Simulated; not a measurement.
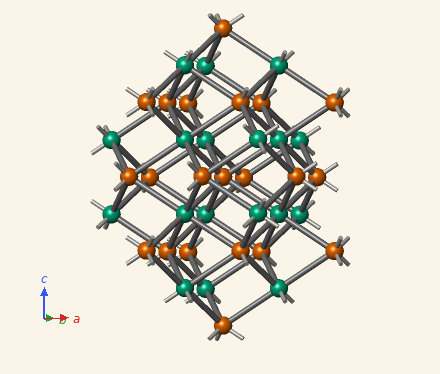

A cut-out of a periodic net derived from a crystal structure. Nodes are coloured by topological kind. Short stubs are edges that leave the cut-out.

**Describe the net.**

A binodal (6,6)-connected, three-periodic net. It is the nia net, known from NiAs.

**Give point symbol and coordination sequence of each kind of node.**

6-connected node: 4^9.6^6, sequence 6, 18, 42, 74; 6-connected node: 4^12.6^3, sequence 6, 20, 42, 74.

The net was derived as follows. NiS (space group P6_3/mmc, No. 194). Coordinates: a calculation's input that goes back to an entry of the Crystallography Open Database (an earlier step may have relaxed or displaced it). Bonds are taken as Ni–S below 2.7 Å; no other contact counts. Atoms with one bond or none are removed and atoms with two bonds are replaced by edges, until no such atom is left. S is a 6-connected node; Ni is a 6-connected node, in the ratio 1:1.

Run time: the PBE single point behind this (8 atoms in its input) took 35 s of wall time on 2 threads of Arm Neoverse V2, with a peak memory of 0.88 GiB. The host was shared, so the time is rough. The program was a development build.
